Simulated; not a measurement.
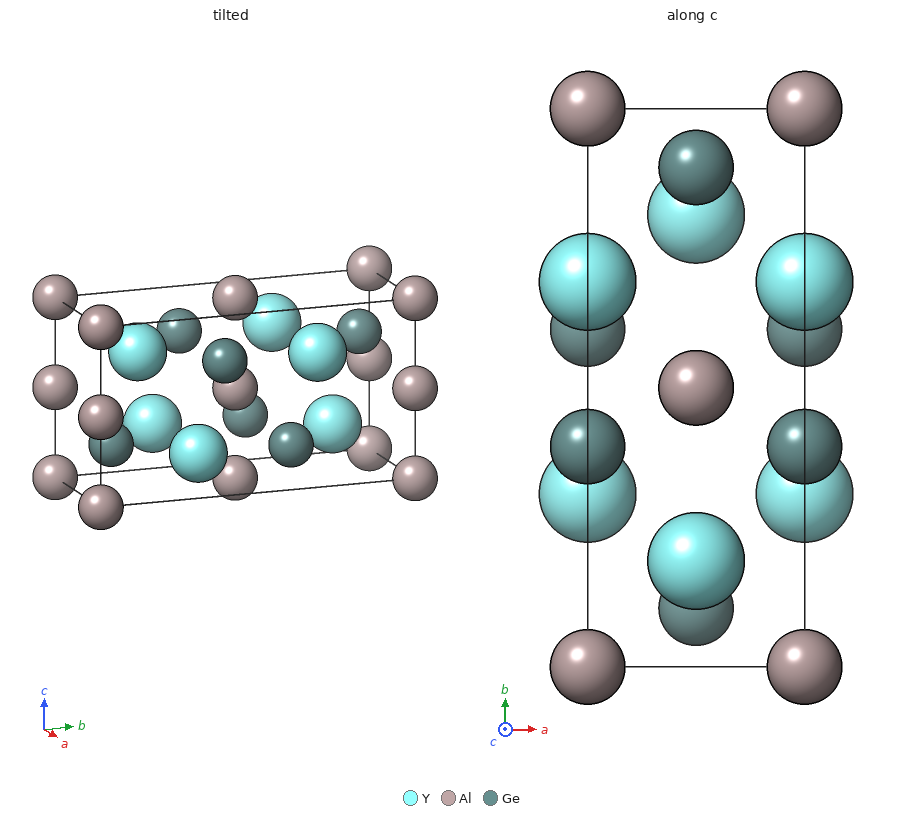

An orthographic spheres-only view of the structure, slightly off an axis and along the c axis. The edges of the conventional unit cell are marked.

YAlGe, space group Cmcm (No. 63), a = 4.065 Å, b = 10.460 Å, c = 5.789 Å, α = 90.00°, β = 90.00°, γ = 90.00°. It goes back to a structure as deposited in the Crystallography Open Database. Earlier steps of the study may have refined or changed the cell and positions. It was run through an electronic-structure code as a DFT input.

This one geometry was computed with an electronic-structure code (DFT, plane waves, PAW) at four levels of theory: r2SCAN, PBE, PBEsol and PBE with spin-orbit coupling.

Question: Which level gives the highest pressure at this volume, and what does that say about its equilibrium volume?

Answer: Highest: PBE (0.0 GPa) and PBE with spin-orbit coupling (0.0 GPa), which points to the largest equilibrium volume. Lowest, with the smallest volume: PBEsol (-2.8 GPa). Levels within 0.5 GPa of each other can't be told apart.

Question: How does the band gap change with the level of theory?

Answer: All levels give a metal.

Question: Collect the results in a table.

Answer:
| level | cutoff (eV) | k-mesh of the run's cell | gap (eV) | pressure (GPa) |
| --- | --- | --- | --- | --- |
| r2SCAN | 500 | 10×10×6 | metal | -1.0 |
| PBE | 420 | 10×10×6 | metal | 0.0 |
| PBEsol | 420 | 10×10×6 | metal | -2.8 |
| PBE with spin-orbit coupling | 420 | 10×10×6 | metal | 0.0 |

Gaps are taken on the k-mesh, the band path or extra points of each run.

Wall time of the runs with 6 atoms in the input: PBE single point, 96 s; PBEsol single point, 1.8 min; r2SCAN single point, 2.4 min; PBE single point with spin-orbit coupling, 3.4 min. They ran on one thread (processor not recorded). The times give a sense of scale, and aren't a controlled comparison. The program was a development build.
